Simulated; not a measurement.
# Cu (Copper) (Fm-3m): reference runs

Reference runs on Cu (Copper): the cell as given and a disturbed copy, and energy against volume gives the equilibrium volume and stiffness.

Program: an electronic-structure code. These are calculated values, not measurements. Logs are shortened: lines on timing, memory, paths and dates and some standing lists are left out, and cuts for length are marked.

**1. Starting point**

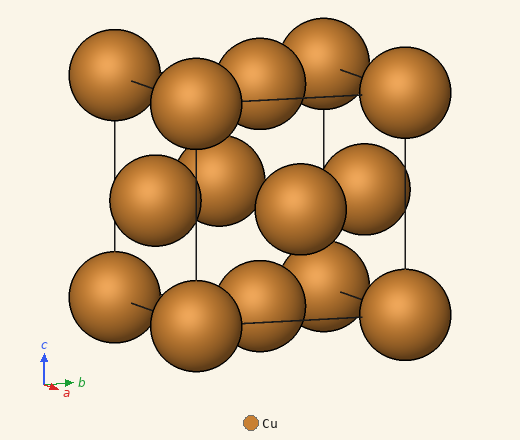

The structure, seen slightly off an axis (copper orange).

**2. Single point, PBE**

Input file input.yaml:

```yaml
crystal:
  lattice:
    - [0.0, 1.8075, 1.8075]
    - [1.8075, 0.0, 1.8075]
    - [1.8075, 1.8075, 0.0]
  atoms:
    - { symbol: Cu, position: [0.0, 0.0, 0.0] }
hamiltonian:
  xc: pbe
  pseudopotentials: { kind: paw }
kpoints:
  mp_grid: { grid: [13, 13, 13] }
scf:
  occupations: { method: fermi_dirac, width: 0.05 }
output:
  forces: true
  stress: true
  eigenvalues: true
```

Potentials or basis: built-in PAW.

The run is started by

```
> dft run input.yaml --threads 1 --pin off --max-ram 2560MiB --backend cpu --events-out ev --progress --plain --runs-dir out
```

The program printed:

```text
Warning: RAYON_NUM_THREADS=1 ignored (pool sized by the plan → 1); use --threads N
Engine: dft, aarch64-unknown-linux-gnu
Pseudopotentials: kind: paw
Pseudopotential: Cu, paw, valence charge 19, recommended cutoff 420 eV (normal), Cu.paw
Functional definition: PBE
  parameter kappa = 0.804
  parameter beta = 0.06672455060314922
  exchange = pbe_x(kappa = kappa, mu = beta*pi^2/3)
  correlation = pbe_c(beta = beta)
Crystal: 1 atoms, lattice volume = 11.810 Å³
Basis set: ecut = 420 eV, 259 PW (Γ), exchange–correlation on 36×36×36 points (8 copies of the dense FFT grid, shifted against one another)
Bands: 14, of which v1, the nominal top of the filled ones, is band 10 counted from 1 (9 counted from 0)
Symmetry: 48 space group operations
Space group: Fm-3m (ITA 225), of the structure as read, at distance tolerance 2.3e-5 Å
k-points: 84 of 2197
Non-local potential: Cu, projectors of the file, l = 0: 3, l = 1: 2, l = 2: 3, l = 3: 1
PAW form: soft (Blöchl's): semilocal exchange-correlation on the pseudo side does not see the compensation charge
PAW one-centre angular grid: Cu, 590 points (default); XC on 64 Gauss nodes
Initial density: superposition of atomic densities (neutral atoms: chi_scale 0, normalization atom), corrected by the library's trained network
Initial wavefunctions: pseudopotential atomic-orbital guess
Functional: x = pbe(κ = 0.804, μ = 0.2195149727645171), c = pbe(β = 0.06672455060314922)
SCF iter   1: F=—  HF=-6625.175672 eV  |F-HF|=—  |Δ(HF+E_count)|=         —  Δρ=7.24e-4  dr2=1.37e-5  ethr=1.77e-3  ⟨swp⟩=5.7  Hψ=5943  notcnv=0
preconditioner: auto → none  [insulator: Δε(μ)=0.196 eV  Ē_g=17.015 eV  σ=0.050 eV  W_gap=0.53  n_scr=0 (ndim 8)  ℏωp=35.8 eV  f_vac=0.000  D(μ)=0.32/eV (n_scr^D=0)  ε∞_Penn≈5.4]
SCF iter   2: F=—  HF=-6625.175793 eV  |F-HF|=—  |Δ(HF+E_count)|=   1.22e-4  Δρ=3.88e-4  dr2=4.86e-6  ethr=7.23e-8  ⟨swp⟩=3.2  Hψ=3098  notcnv=0
SCF iter   3: F=—  HF=-6625.175806 eV  |F-HF|=—  |Δ(HF+E_count)|=   1.25e-5  Δρ=1.48e-4  dr2=6.78e-7  ethr=2.56e-8  ⟨swp⟩=2.0  Hψ=1595  notcnv=0
iter 4 did not close the SCF: its close was put off for the readings that it lacked (scf_convergence_deferred on its scf_iter line)
SCF iter   4: F=-6625.175807 eV  HF=-6625.175807 eV  |F-HF|=3.10e-9  |Δ(HF+E_count)|=   1.65e-6  Δρ=8.92e-6  dr2=1.79e-9  ethr=3.57e-9  ⟨swp⟩=2.2  Hψ=1594  notcnv=0
iter 5 did not close the SCF: its close was put off for the readings that it lacked (scf_convergence_deferred on its scf_iter line)
SCF iter   5: F=-6625.175807 eV  HF=-6625.175807 eV  |F-HF|=9.89e-10  |Δ(HF+E_count)|=   6.35e-9  Δρ=1.96e-6  dr2=1.23e-10  ethr=9.42e-12  ⟨swp⟩=2.0  Hψ=1870  notcnv=0
SCF iter   6: F=-6625.175807 eV  HF=-6625.175807 eV  |F-HF|=0.00e0  |Δ(HF+E_count)|=  5.46e-12  Δρ=7.12e-8  dr2=2.46e-13  ethr=1.00e-12  ⟨swp⟩=1.6  Hψ=3759  notcnv=0
SCF 1 converged in 6 iterations: F = -6625.175807 eV  dr2 = 2.46e-13
SCF converged after 6 iterations
Free energy (F): -6625.175807 eV
Harris-Foulkes:  -6625.175807 eV  (|F-HF|=0.00e0)
Internal energy: -6625.173094 eV  (E = F + TS)
E sigma→0 (E₀):  -6625.174451 eV
Entropy (-TS):   -0.002713 eV (-2.713 meV/atom)
Fermi energy:    16.946939 eV
--- Per-component energies (eV) ---
  E_band       = -359.426511
  E_kinetic    = 299.940335
  E_local      = -4050.170710  (includes V_loc(G=0)·N_el)
  E_nonlocal   = 389.683630
  E_hartree    = 1784.166929
  E_xc         = -89.597956
  E_vxc        = -115.627687  (∫ρ·V_xc dr)
  E_paw        = -1662.741920  (= ΣΔE_a)
  E_vpaw       = -451.586266  (= ΣTr[D̂ρ^β])
  E_aug_tail   = 0.000295  (compensation charges beyond the density's cutoff)
  E_ewald      = -3296.453696
  E_smearing   = -0.002713  (= −TS)
  E_closure    = 0.000000  (closes the sum)
  Σ components = -6625.175807   (vs F -6625.175807, Δ=0.00e0)
--- Forces (eV/Å), atoms counted from 1 ---
  atom   1  Cu    -0.00000000     0.00000000    -0.00000000
  max |Σ_I F_I| component: 5.75e-32 eV/Å
--- Stress (GPa, compression-positive) ---
        1.667565       0.000000       0.000000
        0.000000       1.667565       0.000000
       -0.000000      -0.000000       1.667565
  P = ⅓ Tr σ = 1.6676 GPa (16.676 kbar)
--- Band table (eV; the first three rows and the last of 84) ---
  k-point 0: bands = ["-95.8137", "-53.1253", "-53.1253", "-53.1253", "7.3572", "13.7616", "13.7616", "13.7616", "14.5944", "14.5944", "39.3746", "41.8735", "41.8735", "41.8735"]
  k-point 1: bands = ["-95.8128", "-53.1314", "-53.1262", "-53.1262", "7.5727", "13.7160", "13.8019", "13.8019", "14.5791", "14.5791", "37.8875", "40.2410", "41.2611", "41.2611"]
  k-point 2: bands = ["-95.8106", "-53.1485", "-53.1287", "-53.1287", "8.2046", "13.6043", "13.8891", "13.8891", "14.5648", "14.5648", "34.0297", "39.8390", "40.3439", "40.3439"]
  k-point 83: bands = ["-95.7955", "-53.2013", "-53.1925", "-53.1655", "12.6393", "13.1137", "13.3546", "14.5663", "15.2837", "21.6300", "23.5888", "25.5611", "26.0284", "43.8730"]
```

Run time: 1.2 s. Hardware: 1 thread of Arm Neoverse V1, shared host; peak memory 0.26 GiB.

What came out:

| Quantity | Value |
| --- | --- |
| Free energy | -6625.1758 eV |
| Pressure | 1.7 GPa |
| Band gap on the k mesh | none (metal or under the smearing width) |

Levels at points of the mesh, in eV from the Fermi level:
| k point | band 6 | band 7 | band 8 | band 9 | band 10 | band 11 | band 12 | band 13 | band 14 |
| --- | --- | --- | --- | --- | --- | --- | --- | --- | --- |
| (0.00, 0.00, 0.00) | -3.19 | -3.19 | -3.19 | -2.35 | -2.35 | 22.43 | 24.93 | 24.93 | 24.93 |

**3. Single point, PBE (cell strained at random at fixed volume)**

Input file input.yaml:

```yaml
crystal:
  lattice:
    - [-0.008578, 1.795752, 1.801688]
    - [1.82295, -0.024052, 1.817163]
    - [1.795326, 1.783602, 0.003572]
  atoms:
    - { symbol: Cu, position: [0.001456, -0.024293, 0.029321] }
hamiltonian:
  xc: pbe
  pseudopotentials: { kind: paw }
kpoints:
  mp_grid: { grid: [13, 13, 13] }
scf:
  occupations: { method: fermi_dirac, width: 0.05 }
output:
  forces: true
  stress: true
  eigenvalues: true
  write_density: true
  write_potential: true
  elf: true
  volumetric_format: npy
```

Potentials or basis: built-in PAW.

The run is started by

```
> dft run input.yaml --threads 1 --pin off --max-ram 2560MiB --backend cpu --events-out ev --progress --plain --runs-dir out
```

The program printed:

```text
Warning: RAYON_NUM_THREADS=1 ignored (pool sized by the plan → 1); use --threads N
[... 8 set-up lines as earlier in the session ...]
Crystal: 1 atoms, lattice volume = 11.810 Å³
Basis set: ecut = 420 eV, 255 PW (Γ), exchange–correlation on 36×36×36 points (8 copies of the dense FFT grid, shifted against one another)
Bands: 14, of which v1, the nominal top of the filled ones, is band 10 counted from 1 (9 counted from 0)
Symmetry: 2 space group operations
Space group: P-1 (ITA 2), of the structure as read, at distance tolerance 2.3e-5 Å
k-points: 1099 of 2197
[... 6 set-up lines as earlier in the session ...]
SCF iter   1: F=—  HF=-6625.174031 eV  |F-HF|=—  |Δ(HF+E_count)|=         —  Δρ=7.25e-4  dr2=1.34e-5  ethr=1.77e-3  ⟨swp⟩=5.7  Hψ=77810  notcnv=0
preconditioner: auto → none  [metal: Δε(μ)=0.016 eV  Ē_g=17.030 eV  σ=0.050 eV  W_gap=0.08  n_scr=0 (ndim 8)  ℏωp=35.8 eV  f_vac=0.000  D(μ)=0.31/eV (n_scr^D=0)]
SCF iter   2: F=—  HF=-6625.174154 eV  |F-HF|=—  |Δ(HF+E_count)|=   1.23e-4  Δρ=3.87e-4  dr2=4.60e-6  ethr=7.07e-8  ⟨swp⟩=3.1  Hψ=39960  notcnv=0
SCF iter   3: F=—  HF=-6625.174167 eV  |F-HF|=—  |Δ(HF+E_count)|=   1.33e-5  Δρ=1.40e-4  dr2=7.37e-7  ethr=2.42e-8  ⟨swp⟩=2.0  Hψ=21116  notcnv=0
iter 4 did not close the SCF: its close was put off for the readings that it lacked (scf_convergence_deferred on its scf_iter line)
SCF iter   4: F=-6625.174168 eV  HF=-6625.174168 eV  |F-HF|=1.34e-8  |Δ(HF+E_count)|=   8.64e-7  Δρ=1.42e-5  dr2=4.67e-9  ethr=3.88e-9  ⟨swp⟩=2.0  Hψ=21111  notcnv=0
iter 5 did not close the SCF: its close was put off for the readings that it lacked (scf_convergence_deferred on its scf_iter line)
SCF iter   5: F=-6625.174168 eV  HF=-6625.174168 eV  |F-HF|=5.96e-10  |Δ(HF+E_count)|=   1.82e-8  Δρ=2.40e-6  dr2=1.43e-10  ethr=2.46e-11  ⟨swp⟩=2.3  Hψ=23832  notcnv=0
SCF iter   6: F=-6625.174168 eV  HF=-6625.174168 eV  |F-HF|=5.46e-12  |Δ(HF+E_count)|=  2.00e-10  Δρ=1.27e-7  dr2=8.66e-13  ethr=1.00e-12  ⟨swp⟩=4.6  Hψ=77105  notcnv=0
SCF 1 converged in 6 iterations: F = -6625.174168 eV  dr2 = 8.66e-13
SCF converged after 6 iterations
Free energy (F): -6625.174168 eV
Harris-Foulkes:  -6625.174168 eV  (|F-HF|=5.46e-12)
Internal energy: -6625.171618 eV  (E = F + TS)
E sigma→0 (E₀):  -6625.172893 eV
Entropy (-TS):   -0.002550 eV (-2.550 meV/atom)
Fermi energy:    16.925368 eV
--- Per-component energies (eV) ---
  E_band       = -359.428258
  E_kinetic    = 299.946321
  E_local      = -4050.566107  (includes V_loc(G=0)·N_el)
  E_nonlocal   = 389.694403
  E_hartree    = 1784.363425
  E_xc         = -89.598714
  E_vxc        = -115.628746  (∫ρ·V_xc dr)
  E_paw        = -1662.750238  (= ΣΔE_a)
  E_vpaw       = -451.601326  (= ΣTr[D̂ρ^β])
  E_aug_tail   = 0.000278  (compensation charges beyond the density's cutoff)
  E_ewald      = -3296.260986
  E_smearing   = -0.002550  (= −TS)
  E_closure    = 0.000000  (closes the sum)
  Σ components = -6625.174168   (vs F -6625.174168, Δ=0.00e0)
--- Forces (eV/Å), atoms counted from 1 ---
  atom   1  Cu     0.00000000     0.00000000     0.00000000
  max |Σ_I F_I| component: 0.00e0 eV/Å
--- Stress (GPa, compression-positive) ---
        1.661646       1.609699      -0.798824
        1.609699       1.985068       0.562786
       -0.798824       0.562786       1.562968
  P = ⅓ Tr σ = 1.7366 GPa (17.366 kbar)
--- Band table (eV; the first three rows and the last of 1099) ---
  k-point 0: bands = ["-95.8136", "-53.1276", "-53.1260", "-53.1217", "7.3572", "13.6916", "13.7710", "13.8157", "14.5836", "14.6110", "39.2799", "41.3227", "42.0308", "42.3850"]
  k-point 1: bands = ["-95.8127", "-53.1338", "-53.1270", "-53.1227", "7.5766", "13.7302", "13.7553", "13.8342", "14.5651", "14.5914", "38.2103", "40.0367", "40.8654", "41.4430"]
  k-point 2: bands = ["-95.8103", "-53.1515", "-53.1299", "-53.1254", "8.2195", "13.6351", "13.8288", "13.9372", "14.5429", "14.5644", "34.4049", "39.3883", "40.0807", "40.4878"]
  k-point 1098: bands = ["-95.7995", "-53.2305", "-53.1488", "-53.1386", "11.7887", "13.6401", "13.8117", "14.5710", "15.1294", "16.4986", "20.5949", "35.7997", "37.4794", "38.2297"]
```

rho_z.tsv:

```text
# z_ang	rho[e/angstrom^3]
# format = dft-planar-average/11
# lattice	-0.008578000	1.795752000	1.801688000
# lattice	1.822950000	-0.024052000	1.817163000
# lattice	1.795326000	1.783602000	0.003572000
# sites	1
# site	29	0.008343340	0.055495904	-0.041416348
0.000000	4.531666e0
0.140594	4.559068e0
0.281189	3.709583e0
0.421783	2.517767e0
0.562378	1.516199e0
0.702972	8.793444e-1
0.843567	5.329980e-1
0.984161	3.589614e-1
1.124756	2.786866e-1
1.265350	2.502615e-1
1.405945	2.496333e-1
1.546539	2.760373e-1
1.687134	3.525447e-1
1.827728	5.197560e-1
1.968323	8.536460e-1
2.108917	1.471276e0
2.249511	2.453795e0
2.390106	3.646282e0
```

Wall time 16 s (1 thread of Arm Neoverse V1, shared host); peak memory 0.43 GiB.

What came out:

* Free energy: -6625.1742 eV
* Pressure: 1.7 GPa
* Band gap on the k mesh: none (metal or under the smearing width)

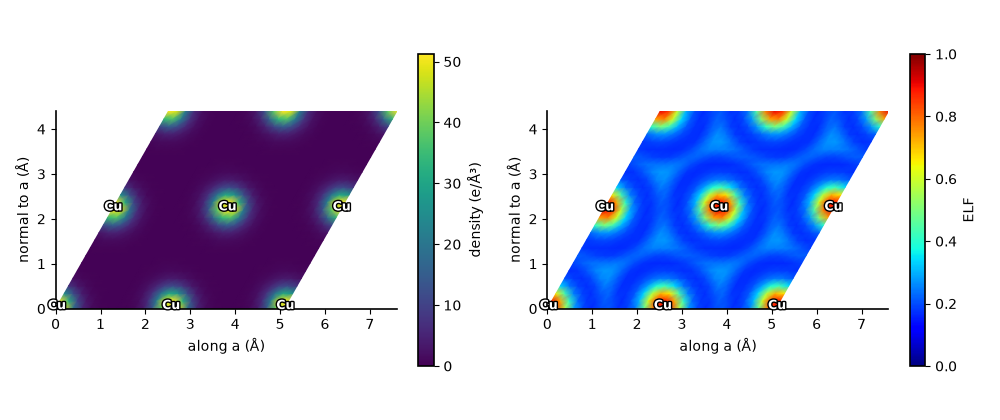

Density (left) and ELF (right) in the ac plane at y = 0.976 (fractional), which holds Cu. Only atoms in the plane are labelled; the density scale stops at 51.25 e/Å³. Both are smooth PAW fields of the valence electrons: close to the nuclei they are not physical.

(Part 1 of 2 ends here.)
